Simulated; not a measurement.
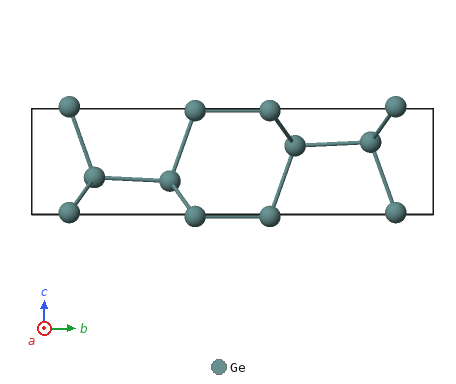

View along the a axis, drawn as a ball-and-stick model. Atoms at the boundary of the conventional unit cell (the box) are drawn once for each face, edge or corner they touch.

The lattice constants are a = 4.004 Å, b = 13.145 Å, c = 4.004 Å, α = 90.00°, β = 120.00°, γ = 90.00°.

The composition is Ge.

Q: What are the neighbours of Ge?

A: Four Ge in a tetrahedral arrangement at about 2.4 Å.

Q: How do the bonded atoms link up through the crystal?

A: The bonds build a three-dimensional framework.

The starting point was a structure listed in the Materials Project. The cell was then strained or its atoms displaced on purpose. The program was used for an electronic-structure calculation on it.

Cost: the PBEsol single point behind this (8 atoms in its input) needed 3.6 min on 2 threads of Intel Xeon at 2.5 GHz (Skylake/Cascade Lake), with a peak memory of 1.8 GiB. The host was shared, so the time is rough. The program was a development build.
